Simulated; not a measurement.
System: AgTe₄Au.

```
Ag Te Au
1.0
     8.80503    0.00000   -0.06502
     0.00000    4.14119    0.00000
    -5.78000    0.00000    8.31742
Ag Te Au
2 8 2
Direct
  0.50000 0.50000 0.25000
  0.50000 0.50000 0.75000
  0.67062 0.00006 0.68691
  0.32938 0.00006 0.81309
  0.32938 0.99994 0.31309
  0.67062 0.99994 0.18691
  0.16586 0.49981 0.93841
  0.83414 0.49981 0.56159
  0.83414 0.50019 0.06159
  0.16586 0.50019 0.43841
  0.00000 0.00000 0.00000
  0.00000 0.00000 0.50000
```

Space group P2/m; computed pressure about 5 GPa in this cell.

Level of theory: DFT PBE, scalar-relativistic, plane waves, PAW.

**Predict the valence pseudo-density and electron localisation function between the atoms.**

Ag–Te (2.81 Å): ρ is about 0.34 e/Å³ halfway; the ELF is about 0.40 at the midpoint and 0.20 at its lowest between the atoms.
Te–Te (3.20 Å): ρ at the midpoint is about 0.23 e/Å³; the ELF is about 0.45 at the midpoint.

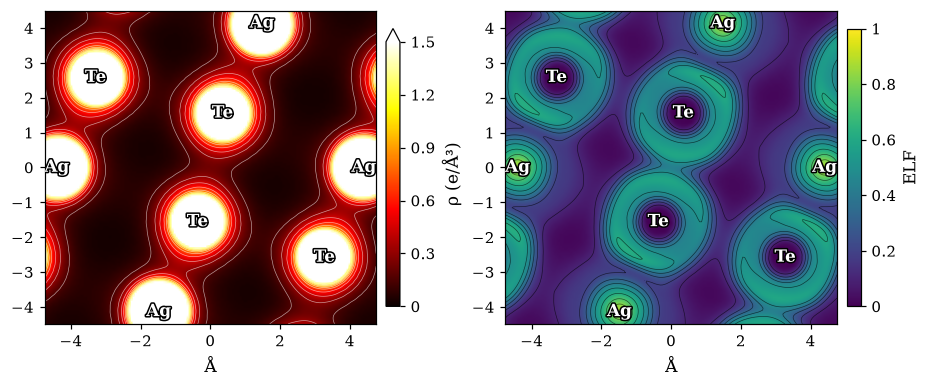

Computed valence pseudo-density and electron localisation function on the (010) plane of the calculation cell, in this order. 

Time and hardware: the PBE cell relaxation behind this (12 atoms in its input) took 29 s on 8 threads of Intel Xeon 6975P-C (Granite Rapids), with a peak memory of 2.8 GiB. The host was shared, so the time is rough. The program was a development build.
